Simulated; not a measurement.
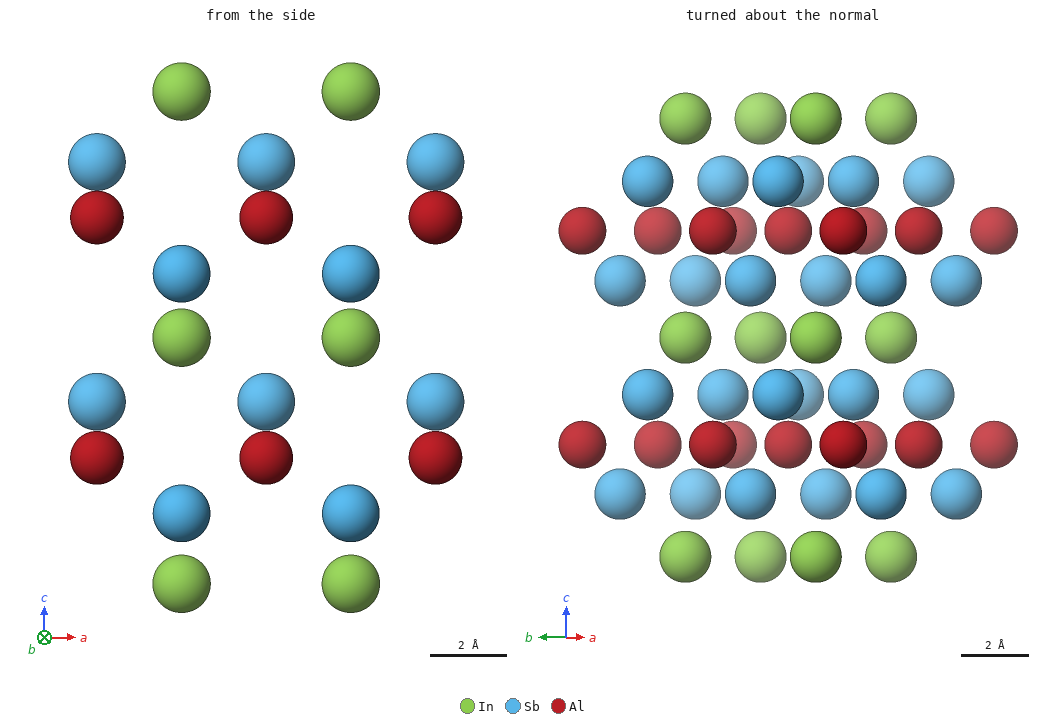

A spheres-only picture of a periodic slab, seen from the side and turned about the normal. The surface normal points up in side views; the vacuum is left out. 2×2 cells are drawn in the plane, with atoms at the edges repeated.

The cell holds 2 Al, 3 In, 4 Sb. The slab was cut from bulk AlInSb2 (P-4m2).

Give the termination of both faces.

The top face ends in In, the bottom face in In. The two faces are alike.

What height do the atoms span?

About 13 Å from the lowest to the highest atom.

Name the atomic layers in order from the top face down.

Nine planes: In / Sb / Al / Sb / In / Sb / Al / Sb / In.

Along which plane was the crystal cut?

(0 0 1).

The model was built from a structure based on an entry of the Materials Project, from which, or from its relaxed cell, a slab was cut. The atoms were relaxed in a fixed cell with DFT r2SCAN, scalar-relativistic, plane waves, PAW.

Timing: the r2SCAN relaxation behind this (9 atoms in its input) took 3.9 min of wall time on one thread of AMD EPYC 9R45 (Zen 5), with a peak memory of 2.2 GiB. The host was shared, and the program was a development build.
